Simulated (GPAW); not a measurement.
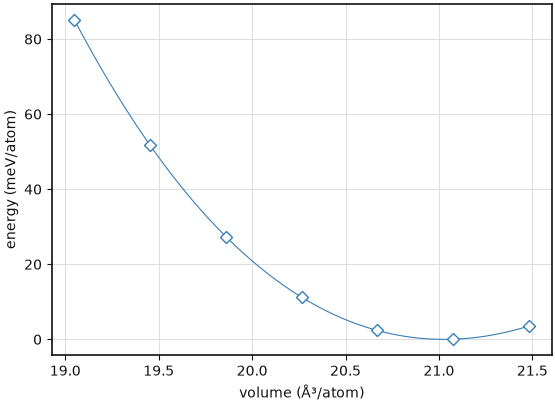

The figure shows the energy against volume for PtSe₂, space group P-3m1 (No. 164).

Structure:
```yaml
crystal:
  lattice:
    - [3.72400, 0.00000, 0.00000]
    - [-1.86200, 3.22508, 0.00000]
    - [0.00000, 0.00000, 5.06200]
  atoms:
    - { symbol: Pt, position: [0.00000, 0.00000, 0.00000] }
    - { symbol: Se, position: [0.66667, 0.33333, 0.75000] }
    - { symbol: Se, position: [0.33333, 0.66667, 0.25000] }
```

Calculation (GPAW 26.7.0): PAW DFT in plane waves, on a grid or in atomic orbitals, no spin polarisation; energies at scaled volumes of the given cell, shape and fractions fixed, counted from the fit's minimum, third-order Birch-Murnaghan fit. Level: r2SCAN.

- k mesh: 7×7×4
- occupations: Fermi–Dirac
- smearing width: 0.05 eV
- potentials: GPAW PAW data sets (gpaw data 1.2.1)
- wave cutoff: 600 eV
- program settings: basis pw

From this curve and the settings, what does the calculation give for the pressure at the same points?

The pressure falls from 15.12 GPa at volume 19.05 Å³/atom to −2.47 GPa at 21.48 Å³/atom, and changes sign near 21.02 Å³/atom.

```
volume (Å³/atom)  pressure (GPa)
           19.05           15.12
           19.45           11.29
           19.86            7.88
           20.27            4.84
           20.67            2.12
           21.08           -0.31
           21.48           -2.47
```

Limits of the calculation: spin-orbit coupling left out, heavy elements; the atomic fractions, and in a volume scan the shape, are frozen while scaling, which makes layered, chain and framework solids too stiff.

The r2SCAN equation of state behind this (3 atoms in its input) took 2.5 min (wall time) on 4 MPI ranks of Arm Neoverse V2. The host was shared, so the time is rough.
